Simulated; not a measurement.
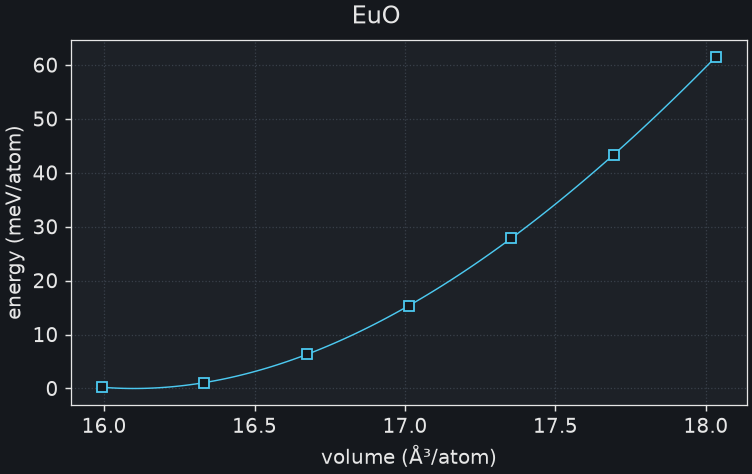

Plotted: energy against volume for EuO, space group Fm-3m (No. 225).

Cell as given: a = 3.637 Å, b = 3.637 Å, c = 3.637 Å, α = 60.00°, β = 60.00°, γ = 60.00°; 2 atoms.

Computed with an electronic-structure code: all-electron LAPW DFT, collinear spins; energies at scaled volumes of the given cell, shape and fractions fixed, counted from the fit's minimum, third-order Birch-Murnaghan fit. Level: r2SCAN, collinear spin.

- k mesh: 9×9×9
- occupations: Fermi–Dirac
- smearing width: 0.05 eV
- potentials: all electron LAPW, scalar relativistic
- program settings: basis error eV/atom 0.001

This calculation gives: equilibrium volume 16.10 Å³/atom and bulk modulus 106 GPa.

Now O is replaced by S on all its sites, which gives EuS in the same structure. The second calculation uses k mesh 8×8×8. How do these quantities change?

The equilibrium volume rises from 16.10 to 25.38 Å³/atom (+58 %) and the bulk modulus falls from 106 to 54 GPa (−49 %).

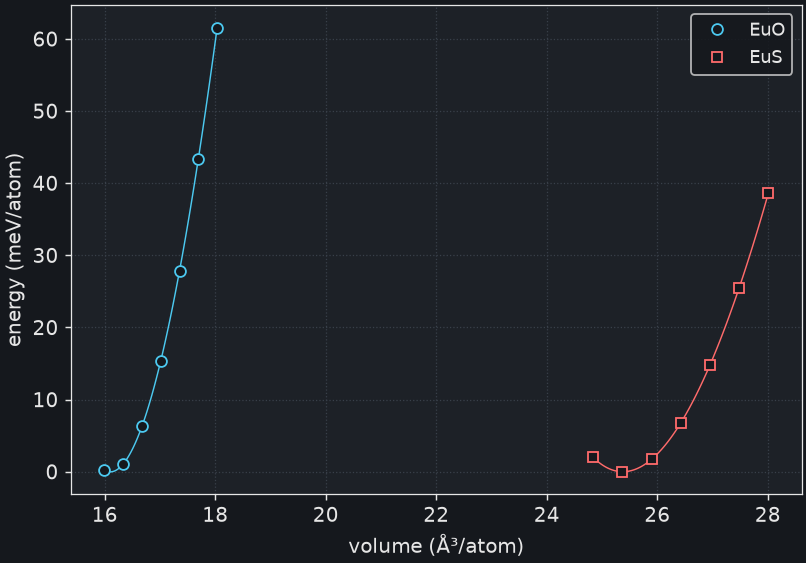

The two results together.

V0 and the bulk modulus come from third-order Birch–Murnaghan fits.

Run times: of two timed runs behind this (r2SCAN equation of state; inputs of 2 atoms), the shorter needed 77 s of wall time and the longer 2.3 min, on 2 threads of AMD EPYC 9R45 (Zen 5) or Intel Xeon Platinum 8488C (Sapphire Rapids). The hosts were shared, so the times are rough. The program was a development build.
